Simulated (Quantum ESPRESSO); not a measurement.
**Energy of BP along an even scaling of the cell**

System: BP (F-43m, 2 atoms in the cell).
Method: Kohn-Sham DFT of a periodic cell, PBE, SSSP 1.3 efficiency PBE, no spin polarisation (Quantum ESPRESSO 7.5).

The 7 runs differ only in the geometry, by an even scaling of the cell at fixed fractional positions. The structure derives from an entry of the Crystallography Open Database.

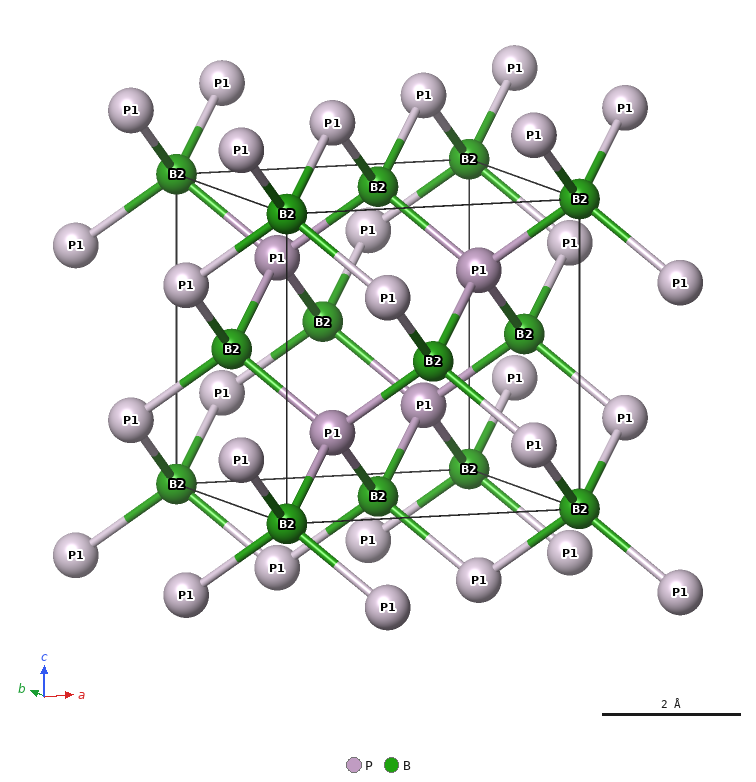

Figure 1. The structure of run 4 (ball-and-stick view of the cell 4 times as large as that of the calculation, set on its symmetry axes, seen slightly off an axis; neighbours outside the cell are drawn fainter; atoms are numbered from 1 in the order of the input).

**The input of run 4**
```
&CONTROL
  calculation = 'scf'
  prefix = 'pwscf'
  outdir = './tmp'
  pseudo_dir = './pseudo'
  tprnfor = .true.
  tstress = .true.
  disk_io = 'low'
/
&SYSTEM
  ibrav = 0
  nat = 2
  ntyp = 2
  ecutwfc = 55
  ecutrho = 440
  nbnd = 9
  occupations = 'smearing'
  smearing = 'fd'
  degauss = 0.00367493
/
&ELECTRONS
  conv_thr = 4d-10
  electron_maxstep = 120
  mixing_beta = 0.5
/
ATOMIC_SPECIES
P     30.9738 P.pbe-n-rrkjus_psl.1.0.0.UPF
B     10.8100 b_pbe_v1.4.uspp.F.UPF
CELL_PARAMETERS angstrom
   0.0000000000    2.2690000000    2.2690000000
   2.2690000000    0.0000000000    2.2690000000
   2.2690000000    2.2690000000    0.0000000000
ATOMIC_POSITIONS crystal
P      0.7500000000    0.7500000000    0.7500000000
B      0.0000000000    0.0000000000    0.0000000000
K_POINTS automatic
10 10 10 0 0 0
```

**File pp_density.in of run 4**
```
&INPUTPP
  prefix = 'pwscf'
  outdir = './tmp'
  filplot = 'density.dat'
  plot_num = 0
/
&PLOT
  nfile = 1
  filepp(1) = 'density.dat'
  iflag = 3
  output_format = 6
  fileout = 'density.cube'
/
```

**File pp_potential.in of run 4**
```
&INPUTPP
  prefix = 'pwscf'
  outdir = './tmp'
  filplot = 'potential.dat'
  plot_num = 11
/
&PLOT
  nfile = 1
  filepp(1) = 'potential.dat'
  iflag = 3
  output_format = 6
  fileout = 'potential.cube'
/
```

Command:
```bash
OMP_NUM_THREADS=1 pw.x -in pw.in > pw.out
OMP_NUM_THREADS=1 pp.x -in pp_density.in > pp_density.out
OMP_NUM_THREADS=1 pp.x -in pp_potential.in > pp_potential.out
```

Run 3 has the same physical settings and fractional positions; its lattice vectors (Å) are:
```
   0.000000    2.253771    2.253771
   2.253771    0.000000    2.253771
   2.253771    2.253771    0.000000
```

**Results, with one run withheld**

| run | volume per atom (Å³) | free energy per atom, from the lowest run given (meV) | pressure (GPa) | gap on the mesh (eV) |
| --- | --- | --- | --- | --- |
| 1 | 10.981 | 29.14 | 12.64 | 1.16 |
| 2 | 11.214 | 13.73 | 8.42 | 1.19 |
| 3 | 11.448 | ? | ? | ? |
| 4 | 11.682 | 0.00 | 1.10 | 1.25 |
| 5 | 11.915 | 0.65 | −2.07 | 1.27 |
| 6 | 12.149 | 5.71 | −4.95 | 1.30 |
| 7 | 12.383 | 14.79 | −7.56 | 1.32 |

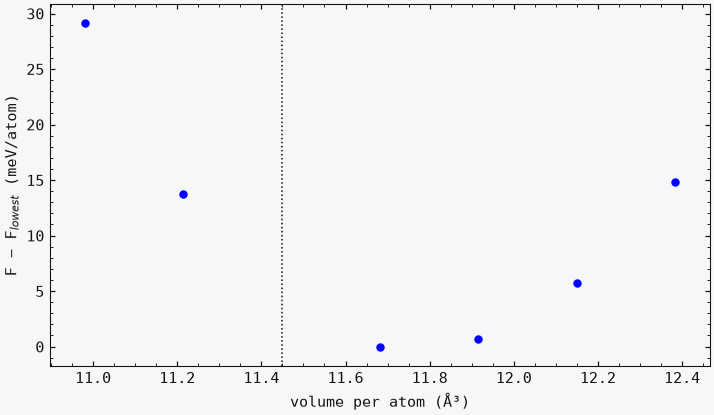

Figure 2. Free energy per atom of the runs given; the dotted line marks run 3.

What should run 3 give?

A cubic polynomial in V^(−2/3) (the Birch–Murnaghan form), fitted to the 6 runs given, misses them by at most 0.01 meV per atom. With x = V^(−2/3) − 0.19400 Å⁻², it reads F = −0.14056 + 481.33 x + 3.5706e+05 x² − 75311 x³ (meV per atom). At run 3 it gives 4.18 meV per atom, and the run itself gives 4.20. The slope of the fit gives a pressure −dF/dV of 4.65 GPa there, and the run prints 4.59 GPa. The two needn't agree exactly: the fit is approximate, and the printed stress carries an error of its own. The fit has its minimum at 11.764 Å³ per atom, where V d²F/dV² gives 162 GPa: the bulk modulus at this level, since symmetry fixes the shape and the positions. The gap on the mesh goes, without turning, from 1.16 eV in run 1 to 1.32 eV in run 7; run 3 has 1.22 eV. These are gaps of this functional on this mesh, which can miss the band edges; they aren't the measured gap.

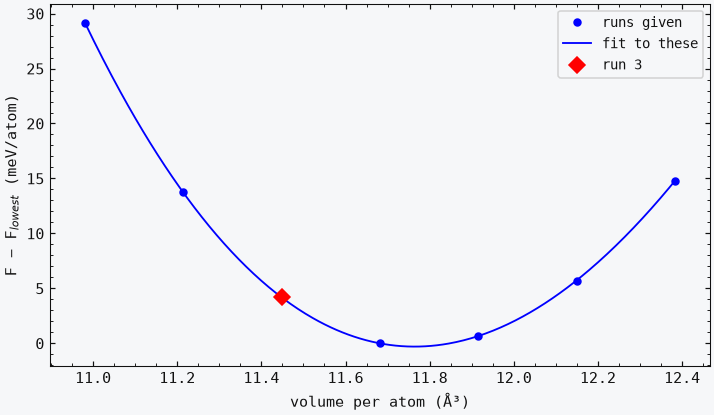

Figure 3. The fit and the withheld run.

**Some lines of the output (run 3)**
```
[...]
     unit-cell volume          =     154.5098 (a.u.)^3
     number of k points=    47  Fermi-Dirac smearing, width (Ry)=  0.0037
     total energy              =     -20.47573954 Ry
     total energy              =     -20.49927394 Ry
     total energy              =     -20.49960055 Ry
     total energy              =     -20.49972780 Ry
     total energy              =     -20.49973501 Ry
     total energy              =     -20.49973676 Ry
     total energy              =     -20.49973684 Ry
     the Fermi energy is    10.0924 ev
!    total energy              =     -20.49973684 Ry
     The total energy is F=E-TS. E is the sum of the following terms:
     Computing stress (Cartesian axis) and pressure
          total   stress  (Ry/bohr**3)                   (kbar)     P=       45.88
```

Timing: 7 timed runs behind this (PBE single point; inputs of 2 atoms) needed 9.8 to 14 s of wall time each (median 10 s), on one thread of Intel Xeon Platinum 8488C (Sapphire Rapids). The hosts were shared with other jobs.
